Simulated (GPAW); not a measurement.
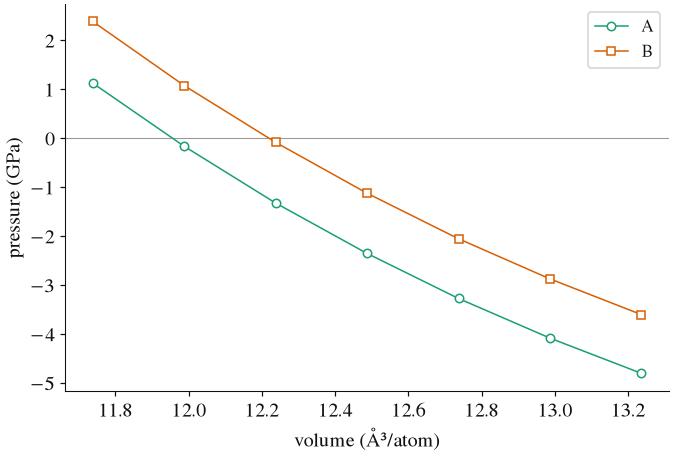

The picture above shows the pressure against volume, with one curve for each functional, for NaF (space group Fm-3m). The labels are replaced by letters. In alphabetical order the cases are: PBEsol; r2SCAN.

Computed with GPAW 26.7.0: PAW DFT in plane waves, on a grid or in atomic orbitals, no spin polarisation; energies at scaled volumes of the given cell, shape and fractions fixed, counted from the fit's minimum, third-order Birch-Murnaghan fit. All runs: no spin polarisation.

- k mesh: 10×10×10
- occupations: Fermi–Dirac
- smearing width: 0.05 eV
- wave cutoff: 800 eV

Q: Which letter stands for which functional?

A: A: r2SCAN; B: PBEsol.

Limits of the calculation: the fit and the printed pressures may not fully agree, or the minimum may lie near the end of the range.

Timing: of two timed runs behind this (inputs of 2 atoms), the shorter took 72 s of wall time and the longer 4 min, on one thread of Intel Xeon 6975P-C (Granite Rapids). The hosts were shared, so the times are rough.
